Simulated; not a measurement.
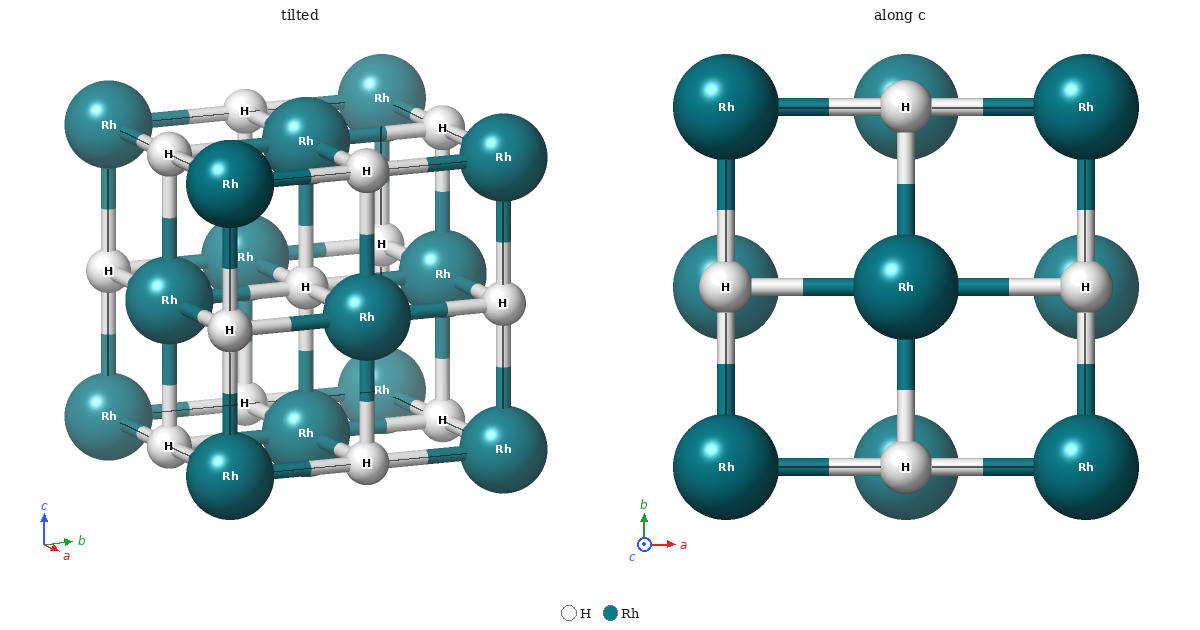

We look at a ball-and-stick model of the crystal slightly off an axis and along the c axis. The lines enclose the conventional unit cell; boundary atoms appear with their images.

The cell measures a = 3.998 Å, b = 3.998 Å, c = 3.998 Å, α = 90.00°, β = 90.00°, γ = 90.00°.

Counted as bonded: H–Rh up to 2.35 Å (cut-off distances).

Formula?

Answer. HRh. The cell holds 4 H, 4 Rh, counting shared atoms by their share.

Give the space group.

Answer. Fm-3m (No. 225), with H on 4b and Rh on 4a.

What structure family is shown?

Answer. Rock salt (NaCl type).

What lies around H?

Answer. Each H has six Rh in an octahedral arrangement at about 2.0 Å.

How do the bonded atoms link up through the crystal?

Answer. The bonds build a three-dimensional framework.

Its origin is a structure listed in the Materials Project. The cell was then strained or its atoms displaced on purpose. It was run through an electronic-structure code as a DFT input.

At this level of theory the cell isn't at rest (stretched, at -7 GPa), so its distances can differ from those at equilibrium, the more so the softer the solid.

The run behind this (2 atoms in its input) needed 7.1 s (wall time) on one thread of Arm Neoverse V1. Launch command: `dft run input.yaml --threads 1 --pin off --max-ram 3072MiB --backend cpu --events-out ev --progress --plain --runs-dir out`. The host was shared, so the time is rough. The program was a development build.
